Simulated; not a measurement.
One cell, run at 12 values of the plane-wave cutoff (density cutoff scaled with it).
- system: Al₂Ru (I4/mmm, 3 atoms in the cell)
- method: DFT PBE, scalar-relativistic, plane waves, PAW; 18×18×18 k-mesh, Gaussian smearing of 0.1 eV
ΔE is the free energy less its value at the largest setting, 850 eV.
Dashed lines or grey bands mark the tolerance: 1 meV/atom.
Values: 150 eV, 200 eV, 250 eV, 300 eV, 350 eV, 380 eV, 420 eV, 460 eV, 520 eV, 600 eV, 700 eV and 850 eV.

**How do the results converge (to 1 meV/atom)?**

The free energy is within 1 meV/atom of the largest setting's value from 460 eV on. It is off by 16000 meV/atom at 150 eV, 80 meV/atom at 300 eV and 1.4 meV/atom at 420 eV (always above it). The smaller bases give higher energies, which fall towards the limit as the basis grows.

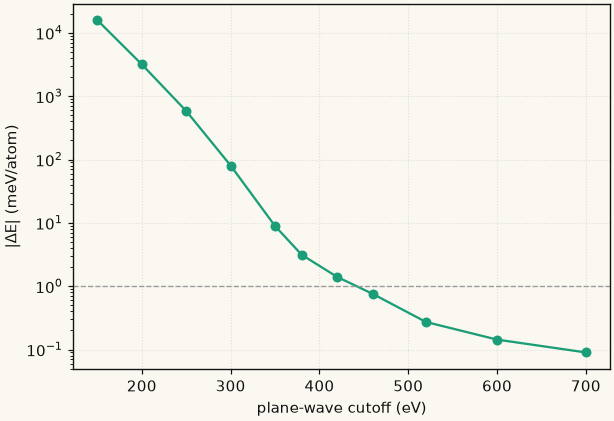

Timing: 12 timed runs behind this (PBE single point; inputs of 3 atoms) took 5.8 to 34 s of wall time each (median 16 s), on one thread of Intel Xeon at 2.7 GHz. The hosts were shared, so the times are rough. The program was a development build.
